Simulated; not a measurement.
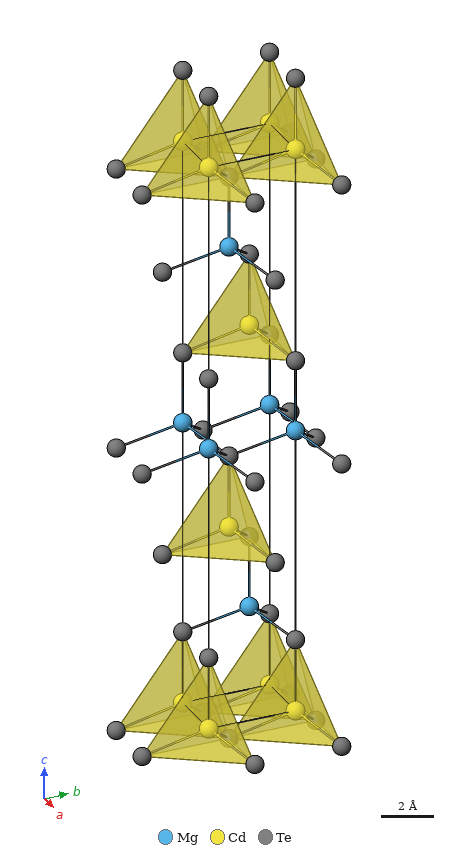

An orthographic polyhedral view of the structure, slightly off an axis. Lines trace the edges of the conventional unit cell. Some atoms of the next cells are drawn as well.

MgCdTe₂, space group R3m (No. 160), a = 4.610 Å, b = 4.610 Å, c = 22.501 Å, α = 90.00°, β = 90.00°, γ = 120.00°. Origin of the cell: a structure listed in the Materials Project. Earlier steps of the study may have refined or changed the cell and positions. The program was used for an electronic-structure calculation on it.

This one geometry was computed with an electronic-structure code (DFT, plane waves, PAW) at six levels of theory: r2SCAN, HSE06, PBE0, PBE, PBE with spin-orbit coupling and LDA. It was relaxed beforehand with r2SCAN.

> Which level gives the highest pressure at this volume, and what does that say about its equilibrium volume?

Highest: PBE (0.9 GPa) and PBE with spin-orbit coupling (0.9 GPa), which points to the largest equilibrium volume. Lowest, with the smallest volume: LDA (-2.2 GPa). Levels within 0.5 GPa of each other can't be told apart.

> How does the band gap change with the level of theory?

PBE with spin-orbit coupling: a gap of 1.05 eV, direct; LDA: a gap of 1.08 eV, direct; PBE: a gap of 1.31 eV, direct; r2SCAN: a gap of 1.84 eV, direct; HSE06: a gap of 2.17 eV, direct; PBE0: a gap of 2.80 eV, direct.

> Collect the results in a table.

| level | cutoff (eV) | k-mesh of the run's cell | gap (eV) | pressure (GPa) |
| --- | --- | --- | --- | --- |
| r2SCAN | 500 | 6×6×6 | 1.84 | 0.0 |
| HSE06 | 420 | 4×4×4 | 2.17 | 0.1 |
| PBE0 | 420 | 4×4×4 | 2.80 | 0.0 |
| PBE | 420 | 6×6×6 | 1.31 | 0.9 |
| PBE with spin-orbit coupling | 420 | 6×6×6 | 1.05 | 0.9 |
| LDA | 420 | 6×6×6 | 1.08 | -2.2 |

Gaps are taken on the k-mesh or band path of each run.

Run times: 6 timed runs behind this (inputs of 4 atoms) took 4 s to 1.7 min of wall time each (median 18 s), on 2 threads of Intel Xeon 6975P-C (Granite Rapids). Among them: LDA single point, 4 s; PBE band structure, 7.5 s; r2SCAN single point, 9.1 s; PBE0 single point, 98 s; HSE06 single point, 1.7 min. Launch command: `dft run input.yaml --threads 2 --pin off --max-ram 2211MiB --backend cpu --events-out ev --progress --plain --runs-dir out`. Each time covers all that its run computed. The hosts were shared, so the times are rough. The program was a development build.
